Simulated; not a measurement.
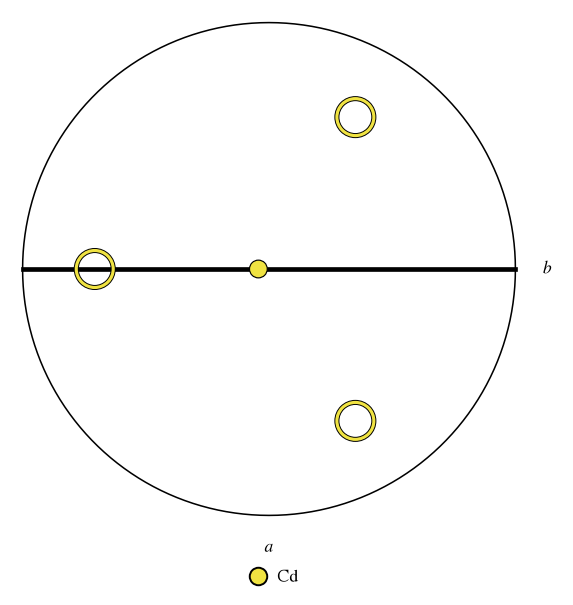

Crystal: CdTe, the input geometry of an electronic-structure calculation (not necessarily at equilibrium). Directions from one tellurium atom at (1/2, 0.682, 0.125) to its bonded neighbours, in stereographic projection down c (filled: above the plane of the page or in it, open: below). Geometry calculated from the standardised cell; symmetry tolerance 0.002 Å.

Neighbours are counted up to 3.44 Å for Cd. The symmetry elements of the site are drawn in: heavy lines are mirror planes (a heavy rim: a mirror in the plane of the page); lens, triangle, square and hexagon are 2-, 3-, 4- and 6-fold axes, a lens in an open square is −4, a triangle in an open hexagon −6; thin dashed diameters join the ends of axes that lie in the page; a small open circle marks inversion.

```cif
data_structure
_symmetry_space_group_name_H-M 'P 1'
_symmetry_Int_Tables_number 1
_cell_length_a 4.7211
_cell_length_b 8.0723
_cell_length_c 7.6369
_cell_angle_alpha 90.000
_cell_angle_beta 90.000
_cell_angle_gamma 90.000
_cell_volume 291.04
loop_
_atom_site_label
_atom_site_type_symbol
_atom_site_fract_x
_atom_site_fract_y
_atom_site_fract_z
_atom_site_occupancy
Cd1 Cd 0.50000 0.34847 0.00017 1
Cd2 Cd 0.50000 0.65153 0.50017 1
Te1 Te 0.50000 0.68219 0.12483 1
Te2 Te 0.50000 0.31781 0.62483 1
Cd3 Cd 0.00000 0.84847 0.00017 1
Cd4 Cd 0.00000 0.15153 0.50017 1
Te3 Te 0.00000 0.18219 0.12483 1
Te4 Te 0.00000 0.81781 0.62483 1
```

> How many neighbours are there, and at what angles?

4: 1 Cd at 2.86 Å, 3 Cd at 2.88 Å. Angles between bonds: 105° (1×), 109° (2×), 110° (1×), 112° (2×).

> What is the site's symmetry in the crystal?

Point group m (Cs), order 2: one mirror plane. In Cmc2₁ (No. 36) this is Wyckoff position 4a.

Cost: the LDA single point behind this (4 atoms in its input) was stopped at its time limit after 29 s of wall time on one thread (processor not recorded). The program was a development build.
